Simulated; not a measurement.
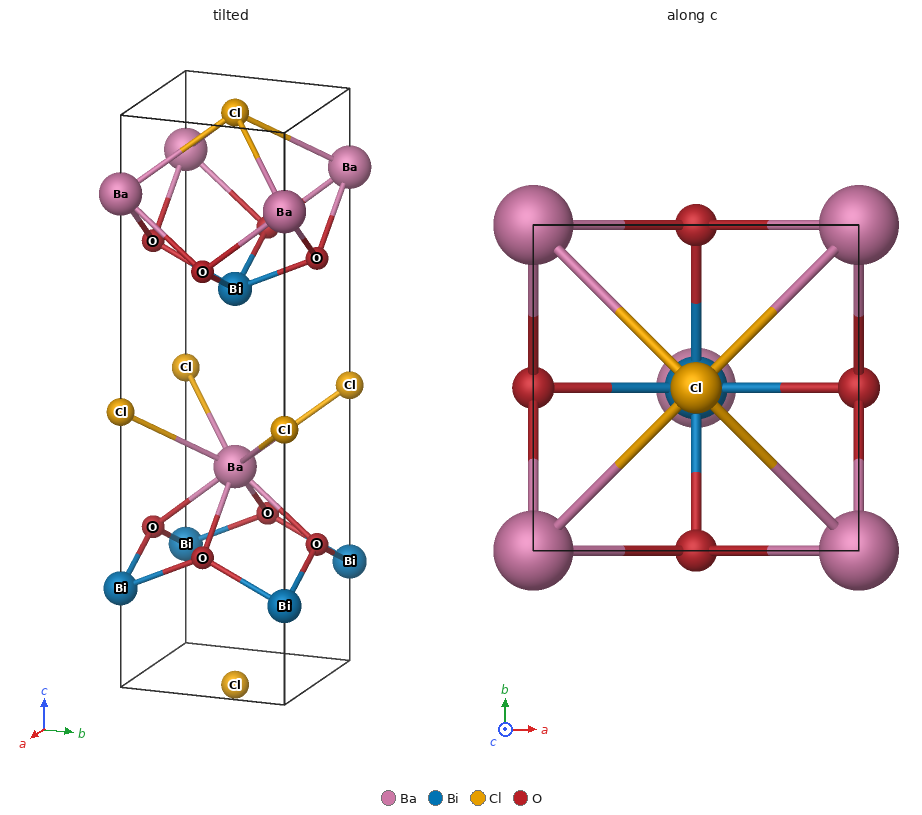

Ball-and-stick representation of a periodic structure, projected slightly off an axis and along the c axis. Lines trace the edges of the conventional unit cell.

Cell parameters: a = 4.097 Å, b = 4.097 Å, c = 13.808 Å, α = 90.00°, β = 90.00°, γ = 90.00°.

Question: What is the formula unit?

Answer: BaBiClO$_{2}$. The cell holds 2 Ba, 2 Bi, 2 Cl, 4 O, counting shared atoms by their share.

Question: Which Bravais lattice does it have?

Answer: Body-centred tetragonal.

Question: Give the space group.

Answer: I4mm (No. 107), with Ba on 2a, Bi on 2a, Cl on 2a and O on 4b.

Question: Describe the environment of the Cl atoms.

Answer: Each Cl has four Ba at about 3.3 Å.

Question: What is the topology of the bonding, in broad terms?

Answer: The contacts within bonding distance build BaBiClO2 layers parallel to (001).

Provenance: a structure listed in the Materials Project. Earlier steps of the study may have refined or changed the cell and positions. The program was used for an electronic-structure calculation on it.

The PBE single point behind this (5 atoms in its input) took 38 s of wall time on one thread (processor not recorded). Launch command: `dft run input.yaml --threads 1 --pin off --max-ram 1228MiB --backend cpu --events-out ev --progress --plain --runs-dir out`. The program was a development build.
